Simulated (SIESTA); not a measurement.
## Li$_{2}$S: 7 runs along one coordinate

System: Li$_{2}$S (Fm-3m, 3 atoms in the cell).
Method: Kohn-Sham DFT of a periodic cell, PBEsol, PseudoDojo 0.4 standard, converted to PSML, no spin polarisation (SIESTA 5.4.2).

The 7 runs differ only in the geometry, by an even scaling of the cell at fixed fractional positions. The structure derives from an entry of the Crystallography Open Database.

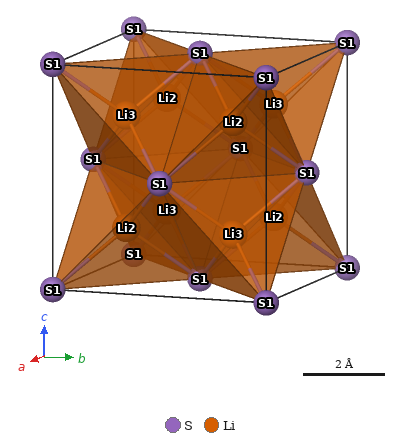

Figure 1. The structure of run 4 (polyhedral view of the cell 4 times as large as that of the calculation, set on its symmetry axes, seen slightly off an axis; polyhedra are completed across the faces of the cell; atoms are numbered from 1 in the order of the input). An atom can appear more than once, as a periodic image.

## Input of run 4
```
SystemName                      Li2S
SystemLabel                     Li2S
NumberOfSpecies                 2
NumberOfAtoms                   3
%block ChemicalSpeciesLabel
  1  16 S
  2   3 Li
%endblock ChemicalSpeciesLabel

LatticeConstant                 1.0 Ang
%block LatticeVectors
     0.0000000000     2.8445000000     2.8445000000
     2.8445000000     0.0000000000     2.8445000000
     2.8445000000     2.8445000000     0.0000000000
%endblock LatticeVectors
AtomicCoordinatesFormat         Fractional
%block AtomicCoordinatesAndAtomicSpecies
     0.0000000000     0.0000000000     0.0000000000  1  S
     0.7500000000     0.7500000000     0.7500000000  2  Li
     0.2500000000     0.2500000000     0.2500000000  2  Li
%endblock AtomicCoordinatesAndAtomicSpecies

%block kgrid.MonkhorstPack
    8   0   0  0.0
    0   8   0  0.0
    0   0   8  0.0
%endblock kgrid.MonkhorstPack
XC.Functional                   GGA
XC.Authors                      PBEsol
PAO.BasisSize                   DZP
PAO.EnergyShift                 0.003 Ry
Mesh.Cutoff                     800 Ry
OccupationFunction              FD
ElectronicTemperature           0.05 eV
MaxSCFIterations                120
SCF.MustConverge                false
SCF.Mixer.Method                Pulay
SCF.Mixer.Weight                0.25
SCF.Mixer.History               8
SCF.DM.Tolerance                5.0e-05
SCF.H.Tolerance                 1.0e-03 eV
WriteForces                     true
Charge.Mulliken                 end
%block PAO.PolarizationScheme
  Li non-perturbative
%endblock PAO.PolarizationScheme
%block PAO.Basis
  Li 3
  n=1 0 2
    2.788 0.000
  n=2 0 2
    9.500 0.000
  n=2 1 1
    9.500
%endblock PAO.Basis
```

Command:
```bash
siesta < Li2S.fdf > Li2S.out 2>&1
```

Lattice vectors (Å) and fractional positions of run 4:
```
   0.000000    2.844500    2.844500
   2.844500    0.000000    2.844500
   2.844500    2.844500    0.000000
S   0.000000  0.000000  0.000000
Li  0.750000  0.750000  0.750000
Li  0.250000  0.250000  0.250000
```

Run 2 differs from it as follows:
```diff
-     0.0000000000     2.8445000000     2.8445000000
-     2.8445000000     0.0000000000     2.8445000000
-     2.8445000000     2.8445000000     0.0000000000
+     0.0000000000     2.8060560982     2.8060560982
+     2.8060560982     0.0000000000     2.8060560982
+     2.8060560982     2.8060560982     0.0000000000
```

## Results, with one run withheld

| run | volume per atom (Å³) | free energy per atom, from the lowest run given (meV) | pressure (GPa) | gap on the mesh (eV) |
| --- | --- | --- | --- | --- |
| 1 | 14.423 | 10.00 | 3.19 | 3.22 |
| 2 | 14.730 | ? | ? | ? |
| 3 | 15.037 | 1.57 | 1.25 | 3.27 |
| 4 | 15.344 | 0.01 | 0.39 | 3.29 |
| 5 | 15.650 | 0.00 | −0.36 | 3.31 |
| 6 | 15.957 | 1.40 | −1.08 | 3.33 |
| 7 | 16.264 | 4.11 | −1.75 | 3.34 |

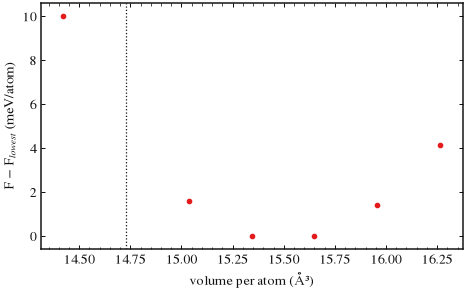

Figure 2. Free energy per atom of the runs given; the dotted line marks run 2.

Estimate the energy of run 2 from the others.

A cubic polynomial in V^(−2/3) (the Birch–Murnaghan form), fitted to the 6 runs given, misses them by under 0.01 meV per atom. With x = V^(−2/3) − 0.16137 Å⁻², it reads F = −0.14182 + 163.36 x + 1.6435e+05 x² − 1.6883e+05 x³ (meV per atom). At run 2 it gives 4.85 meV per atom, and the run itself gives 4.85. The slope of the fit gives a pressure −dF/dV of 2.18 GPa there, and the run prints 2.20 GPa. The fit has its minimum at 15.498 Å³ per atom, where V d²F/dV² gives 39.1 GPa: the bulk modulus at this level, since symmetry fixes the shape and the positions. The gap on the mesh goes, without turning, from 3.22 eV in run 1 to 3.34 eV in run 7; run 2 has 3.25 eV. These are gaps of this functional on this mesh, which can miss the band edges; they aren't the measured gap.

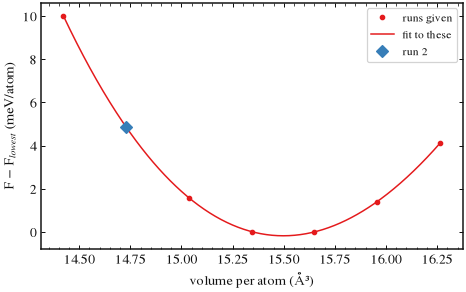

Figure 3. The fit and the withheld run.

## Some lines of the output (run 2)
```
[...]
outcell: Cell volume (Ang**3)        :     44.1895
stepf: Fermi-Dirac step function
siesta: Etot    =      -692.712010
siesta: FreeEng =      -692.712010
        iscf     Eharris(eV)        E_KS(eV)     FreeEng(eV)     dDmax    Ef(eV) dHmax(eV)
siesta: E_KS(eV) =             -692.8396
siesta: E_KS - E_eggbox =      -692.8396
siesta: Etot    =      -692.839590
siesta: FreeEng =      -692.839590
siesta:         Fermi =      -7.888541
siesta: Cell volume =         44.189495 Ang**3
    Orbital volume contribution        =           3.820167 eV
```

Notes: Points of doubt noted for this run: mulliken charges mean little with such far-reaching orbitals. With a small basis of atomic orbitals these values can differ much from converged plane-wave results.

Timing: 7 timed runs behind this (PBEsol single point; inputs of 3 atoms) took 42 to 50 s of wall time each (median 46 s), on one thread of Arm Neoverse V1. The hosts were shared, so the times are rough.
